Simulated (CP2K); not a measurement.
## Energy of ZnS along an even scaling of the cell

System: ZnS (F-43m, 2 atoms in the cell).
Method: Kohn-Sham DFT of a periodic cell, PBEsol, GTH-PBE with UZH-TZVP basis, no spin polarisation (CP2K 2026.2).

The 6 runs differ only in the geometry, by an even scaling of the cell at fixed fractional positions. The structure derives from an entry of the Crystallography Open Database.

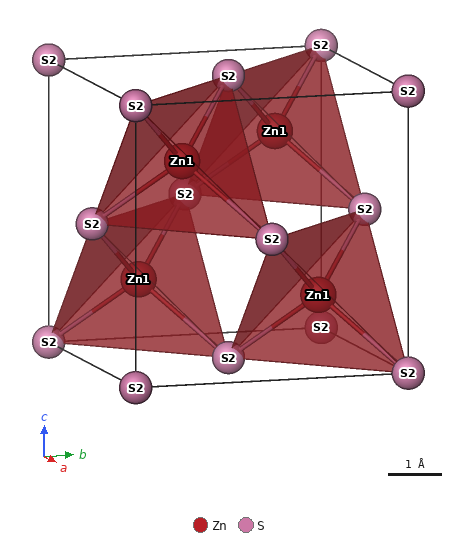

Figure 1. The structure of run 4 (polyhedral view of the cell 4 times as large as that of the calculation, set on its symmetry axes, seen slightly off an axis; polyhedra are completed across the faces of the cell; atoms are numbered from 1 in the order of the input).

### Input of run 4
```
&GLOBAL
  PROJECT zns_eos
  RUN_TYPE ENERGY_FORCE
  PRINT_LEVEL LOW
&END GLOBAL
&FORCE_EVAL
  METHOD QS
  STRESS_TENSOR ANALYTICAL
  &DFT
    BASIS_SET_FILE_NAME BASIS_MOLOPT_UZH
    POTENTIAL_FILE_NAME POTENTIAL_UZH
    WFN_RESTART_FILE_NAME previous-RESTART.kp
    &MGRID
      CUTOFF 450
      REL_CUTOFF 60
      NGRIDS 5
    &END MGRID
    &QS
      METHOD GPW
      EPS_DEFAULT 1.0E-10
    &END QS
    &KPOINTS
      SCHEME MONKHORST-PACK 9 9 9
      GAMMA_CENTERED T
      SYMMETRY T
      SYMMETRY_BACKEND SPGLIB
    &END KPOINTS
    &SCF
      SCF_GUESS RESTART
      EPS_SCF 1.0E-6
      MAX_SCF 100
      ADDED_MOS 10
      CHOLESKY OFF
      EPS_EIGVAL 1.0E-7
      &DIAGONALIZATION ON
        ALGORITHM STANDARD
      &END DIAGONALIZATION
      &MIXING ON
        METHOD BROYDEN_MIXING
        ALPHA 0.4
        BETA 1.5
        NBUFFER 8
      &END MIXING
      &SMEAR ON
        METHOD FERMI_DIRAC
        ELECTRONIC_TEMPERATURE 116.05
      &END SMEAR
    &END SCF
    &XC
      &XC_FUNCTIONAL
        &GGA_X_PBE_SOL
        &END GGA_X_PBE_SOL
        &GGA_C_PBE_SOL
        &END GGA_C_PBE_SOL
      &END XC_FUNCTIONAL
    &END XC
    &PRINT
      &KPOINTS ON
      &END KPOINTS
      &MULLIKEN ON
      &END MULLIKEN
      &MO ON
        ENERGIES T
        OCCUPATION_NUMBERS T
        &EACH
          QS_SCF 0
        &END EACH
        ADD_LAST NUMERIC
      &END MO
    &END PRINT
  &END DFT
  &SUBSYS
    &CELL
      A 3.8465117767 0.0000000000 0.0000000000
      B 1.9232558884 3.3311769146 0.0000000000
      C 1.9232558884 1.1103923048 3.1406637142
      PERIODIC XYZ
    &END CELL
    &COORD
      SCALED
      Zn  0.7500000000 0.7500000000 0.7500000000
      S   0.0000000000 0.0000000000 0.0000000000
    &END COORD
    &KIND Zn
      BASIS_SET TZVP-MOLOPT-PBE-GTH-q12
      POTENTIAL GTH-PBE-q12
    &END KIND
    &KIND S
      BASIS_SET TZVP-MOLOPT-PBE-GTH-q6
      POTENTIAL GTH-PBE-q6
    &END KIND
    &PRINT
      &ATOMIC_COORDINATES ON
      &END ATOMIC_COORDINATES
      &CELL ON
      &END CELL
      &SYMMETRY ON
      &END SYMMETRY
    &END PRINT
  &END SUBSYS
  &PRINT
    &FORCES ON
    &END FORCES
    &STRESS_TENSOR ON
    &END STRESS_TENSOR
  &END PRINT
&END FORCE_EVAL
```

Command:
```bash
OMP_NUM_THREADS=2 cp2k.psmp -i zns_eos.inp -o zns_eos.out
```

Lattice vectors (Å) and fractional positions of run 4:
```
   3.846512    0.000000    0.000000
   1.923256    3.331177    0.000000
   1.923256    1.110392    3.140664
Zn  0.750000  0.750000  0.750000
S   0.000000  0.000000  0.000000
```

Run 5 differs from it as follows:
```diff
-      A 3.8465117767 0.0000000000 0.0000000000
-      B 1.9232558884 3.3311769146 0.0000000000
-      C 1.9232558884 1.1103923048 3.1406637142
+      A 3.8714898258 0.0000000000 0.0000000000
+      B 1.9357449129 3.3528085396 0.0000000000
+      C 1.9357449129 1.1176028465 3.1610582059
```

### Results, with one run withheld

```tsv
run	volume per atom (Å³)	free energy per atom, from the lowest run given (meV)	pressure (GPa)	gap on the mesh (eV)
1	18.543	11.71	3.85	2.16
2	18.938	2.74	2.00	2.07
3	19.332	0.00	0.26	1.98
4	20.121	6.23	−2.68	1.81
5	20.516	?	?	?
6	20.910	25.47	−5.04	1.65
```

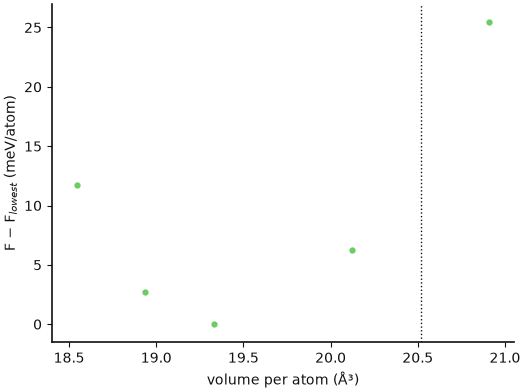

Figure 2. Free energy per atom of the runs given; the dotted line marks run 5.

What should run 5 give?

A cubic polynomial in V^(−2/3) (the Birch–Murnaghan form), fitted to the 5 runs given, misses them by at most 0.23 meV per atom. With x = V^(−2/3) − 0.13785 Å⁻², it reads F = −0.025089 − 808.28 x + 6.0858e+05 x² + 9.1176e+06 x³ (meV per atom). At run 5 it gives 14.62 meV per atom, and the run itself gives 14.40. The slope of the fit gives a pressure −dF/dV of −3.92 GPa there, and the run prints −3.93 GPa. The fit has its minimum at 19.400 Å³ per atom, where V d²F/dV² gives 88.2 GPa: the bulk modulus at this level, since symmetry fixes the shape and the positions. The gap on the mesh goes, without turning, from 2.16 eV in run 1 to 1.65 eV in run 6; run 5 has 1.73 eV. These are gaps of this functional on this mesh, which can miss the band edges; they aren't the measured gap.

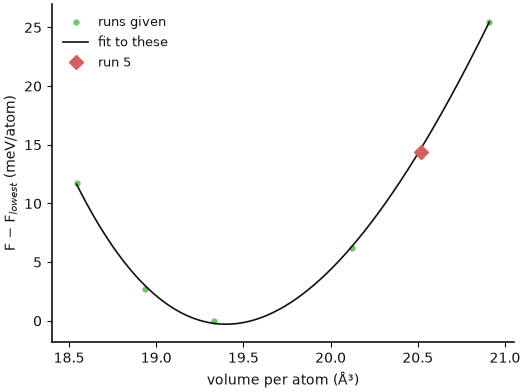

Figure 3. The fit and the withheld run.

### Some lines of the output (run 5)
```
[...]
 MO| Band gap:            0.142547 a.u.          3.878901 eV
 MO| Band gap:            0.172451 a.u.          4.692631 eV
 MO| Band gap:            0.207625 a.u.          5.649754 eV
 MO| Band gap:            0.208028 a.u.          5.660728 eV
 MO| Band gap:            0.200358 a.u.          5.452010 eV
 MO| Band gap:            0.206829 a.u.          5.628105 eV
 MO| Band gap:            0.211352 a.u.          5.751173 eV
 MO| Band gap:            0.206875 a.u.          5.629357 eV
 MO| Band gap:            0.168939 a.u.          4.597063 eV
 MO| Band gap:            0.162975 a.u.          4.434786 eV
 MO| Band gap:            0.200524 a.u.          5.456538 eV
 MO| Band gap:            0.224285 a.u.          6.103114 eV
 MO| Band gap:            0.230730 a.u.          6.278488 eV
 MO| Band gap:            0.242291 a.u.          6.593067 eV
```

Timing: 6 timed runs behind this (PBEsol single point; inputs of 2 atoms) took 31 to 35 s of wall time each (median 34 s), on 2 threads of Arm Neoverse V2. The hosts were shared, so the times are rough.
